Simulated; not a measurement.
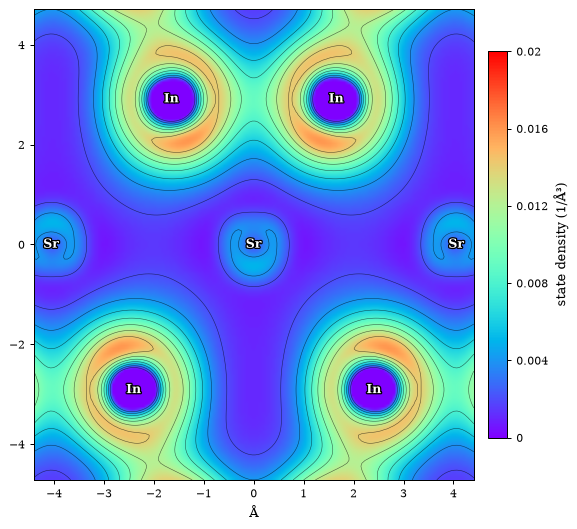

The picture shows: SrIn$_{2}$. Density of the Kohn–Sham states from −5.5 to −2.8 eV about the Fermi level (the middle third of the occupied valence band), scaled to one electron a cell: a map on the (110) plane of the conventional cell.

Space group P6_3/mmc. The cell comes from a database of computed structures, not from a measurement.

Computed with DFT PBE, scalar-relativistic, plane waves, PAW.

In a PAW calculation such maps are meaningful between the atoms, not at the nuclei.

**Describe these states.**

Projected on a minimal set of atomic orbitals (Löwdin), they are In 5s (50 %) and In 5p (45 %). At the bottom of an sp band the diffuse p orbitals of such a set take a share of s-like charge between the atoms, so the p share there is overstated.
In space (atomic cells sized by Bader volumes) the density divides as In about 90 % and Sr about 10 %.

The run took 9.4 s on 2 threads of Arm Neoverse V2, on a shared host, peak memory 0.53 GiB.
